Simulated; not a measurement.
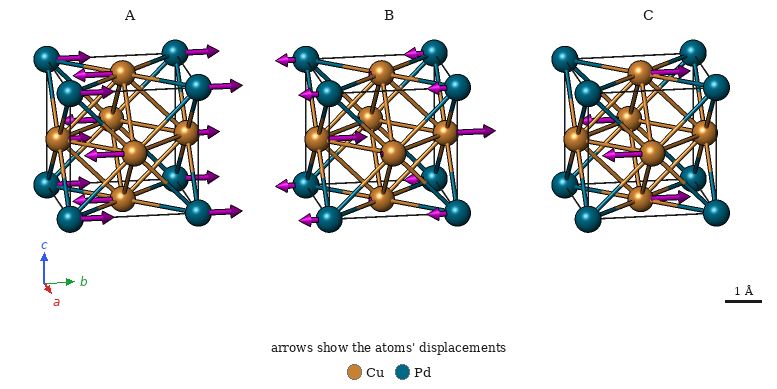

Three optical modes of a crystal of Cu3Pd at 1.02 times its rest volume at the zone centre, in no order (one member of each degenerate set). The purple arrows are the displacements of the atoms (eigenvector over the root of the mass), of arbitrary overall length and sign. Style: ball-and-stick. Shown: the cell of the calculation, slightly off an axis.

Computed with an electronic-structure code, DFT PBEsol, scalar-relativistic, plane waves, PAW. Set-up: plane-wave cutoff 420 eV; k-point mesh 12 × 12 × 12; occupations fermi dirac; smearing width 0.15 eV; no spin polarisation.

The frequencies depend somewhat on the k-mesh and the smearing.

Order them from the lowest to the highest frequency (imaginary ones first).

Answer. B (146 cm⁻¹), C (176 cm⁻¹), A (238 cm⁻¹). B, T₁u: All motion is along b; the kinetic energy is shared as Cu 70 %, Pd 30 %. C, T₂u: The Pd atoms stay at rest; all motion is along b; atoms of one kind move against one another, with no net shift of their sublattice. A, T₁u: All motion is along b; the kinetic energy is shared as Cu 66 %, Pd 34 %. The crystal is metallic in this run.

Run time: the PBEsol phonon run behind this needed 20 min of wall time on one thread of Arm Neoverse V1, with a peak memory of 1.9 GiB. Command: `dft run input.yaml --threads 1 --pin off --max-ram 3072MiB --backend cpu --events-out ev --progress --plain --runs-dir out`. The host was shared, and the program was a development build.
